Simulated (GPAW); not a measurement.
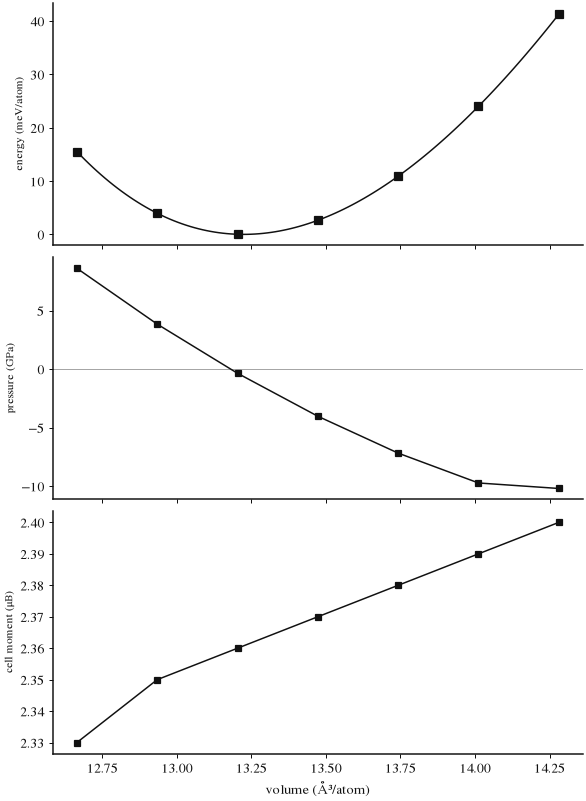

Plotted: energy, pressure and cell moment against volume for CoPd, space group R-3m (No. 166).

Cell as given: a = 4.567 Å, b = 4.567 Å, c = 4.567 Å, α = 34.28°, β = 34.28°, γ = 34.28°; 2 atoms.

Computed with GPAW 26.7.0: PAW DFT in plane waves, on a grid or in atomic orbitals, collinear spins; energies at scaled volumes of the given cell, shape and fractions fixed, counted from the fit's minimum, third-order Birch-Murnaghan fit. Level: r2SCAN, collinear spin.

- k mesh: 8×8×8
- occupations: Fermi–Dirac
- smearing width: 0.05 eV
- potentials: GPAW PAW data sets (gpaw data 1.2.1)
- wave cutoff: 600 eV
- program settings: basis pw

Tabulate the plotted points.

```csv
volume (Å³/atom),energy (meV/atom),pressure (GPa),cell moment (μB)
12.66,15.51,8.61,2.33
12.93,3.98,3.84,2.35
13.20,0.01,-0.36,2.36
13.47,2.63,-4.03,2.37
13.74,10.94,-7.18,2.38
14.01,24.04,-9.73,2.39
14.28,41.29,-10.20,2.40
```

Caveats: coarse k mesh; the fit and the printed pressures may not fully agree, or the minimum may lie near the end of the range; the atomic fractions, and in a volume scan the shape, are frozen while scaling, which makes layered, chain and framework solids too stiff.

Cost: the r2SCAN equation of state behind this (2 atoms in its input) took 37 min of wall time on 4 MPI ranks of Arm Neoverse V1. The host was shared with other jobs, which can slow a run.
